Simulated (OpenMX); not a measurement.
# Energy of Lu along an even scaling of the cell

System: Lu (1 atom in the cell).
Method: Kohn-Sham DFT of a periodic cell, PBE, OpenMX 2013 PBE set, no spin polarisation (OpenMX 3.8.5).

The 7 runs differ only in the geometry, by an even scaling of the cell at fixed fractional positions. The structure derives from a Materials Project entry.

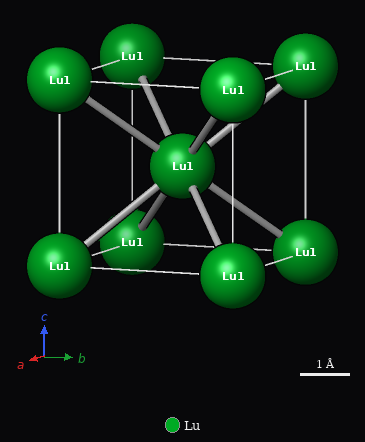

Figure 1. The structure of run 4 (ball-and-stick view of the cell 2 times as large as that of the calculation, set on its symmetry axes, seen slightly off an axis; atoms are numbered from 1 in the order of the input).

**Input of run 4**
```
System.CurrrentDirectory             ./
System.Name                          Lu
DATA.PATH                            ./DFT_DATA13
level.of.stdout                      1
level.of.fileout                     0
Species.Number                       1
<Definition.of.Atomic.Species
  Lu  Lu8.0-s3p2d2f1         Lu_PBE13
Definition.of.Atomic.Species>

Atoms.Number                         1
Atoms.SpeciesAndCoordinates.Unit     FRAC
<Atoms.SpeciesAndCoordinates
    1  Lu    0.0000000000    0.0000000000    0.0000000000   5.500  5.500
Atoms.SpeciesAndCoordinates>

Atoms.UnitVectors.Unit               Ang
<Atoms.UnitVectors
    -1.9541071088    1.9541071088    1.9541071088
     1.9541071088   -1.9541071088    1.9541071088
     1.9541071088    1.9541071088   -1.9541071088
Atoms.UnitVectors>

scf.XcType                           GGA-PBE
scf.SpinPolarization                 off
scf.ElectronicTemperature            580.226
scf.energycutoff                     260.0
scf.maxIter                          100
scf.EigenvalueSolver                 band
scf.Kgrid                            11 11 11
scf.Mixing.Type                      rmm-diisk
scf.Init.Mixing.Weight               0.05
scf.Min.Mixing.Weight                0.001
scf.Max.Mixing.Weight                0.3
scf.Mixing.History                   25
scf.Mixing.StartPulay                8
scf.criterion                        1.0e-8
scf.stress.tensor                    on
MD.Type                              nomd
```

Command:
```bash
openmx Lu.dat -nt 1 > Lu.std
```

Run 2 has the same physical settings and fractional positions; its lattice vectors (Å) are:
```
  -1.927697    1.927697    1.927697
   1.927697   -1.927697    1.927697
   1.927697    1.927697   -1.927697
```

**Results, with one run withheld**

```tsv
run	volume per atom (Å³)	free energy per atom, from the lowest run given (meV)
1	28.056	28.02
2	28.653	?
3	29.250	8.40
4	29.847	3.00
5	30.444	0.11
6	31.041	0.00
7	31.638	1.93
```

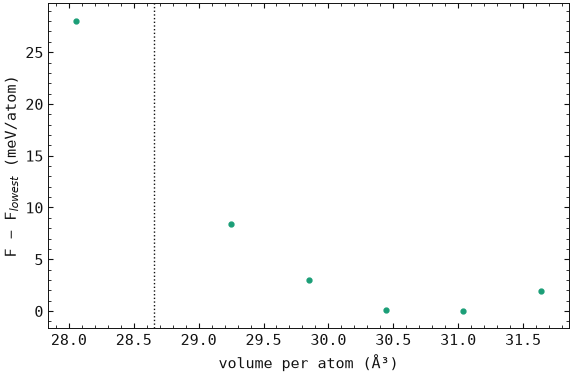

Figure 2. Free energy per atom of the runs given; the dotted line marks run 2.

What should run 2 give?

A cubic polynomial in V^(−2/3) (the Birch–Murnaghan form), fitted to the 6 runs given, misses them by at most 0.09 meV per atom. With x = V^(−2/3) − 0.10356 Å⁻², it reads F = 1.9763 + 2448.1 x + 6.63e+05 x² − 4.6803e+06 x³ (meV per atom). At run 2 it gives 16.68 meV per atom, and the run itself gives 16.44. The fit has its minimum at 30.811 Å³ per atom, where V d²F/dV² gives 32.9 GPa: the bulk modulus at this level, since symmetry fixes the shape and the positions.

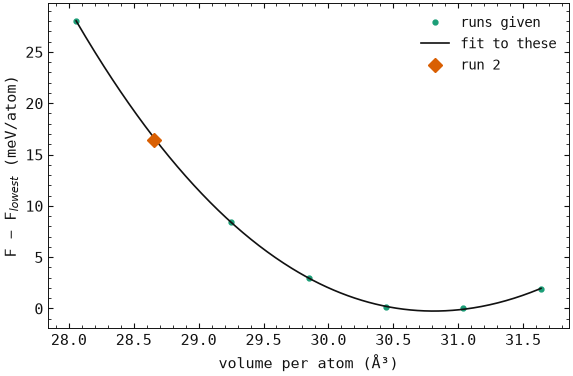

Figure 3. The fit and the withheld run.

**Some lines of the output (run 2)**
```
[...]
  Cell_Volume =    193.362755190645 (Bohr^3)
        Total energy (Hartree) at MD = 1
   kloop=0
   kloop=1
   kloop=665
```

Notes: With a small basis of atomic orbitals these values can differ much from converged plane-wave results.

Time and hardware: 7 timed runs behind this (PBE single point) took 38 to 48 s of wall time each (median 43 s), on one thread of Arm Neoverse V2. The hosts were shared with other jobs.
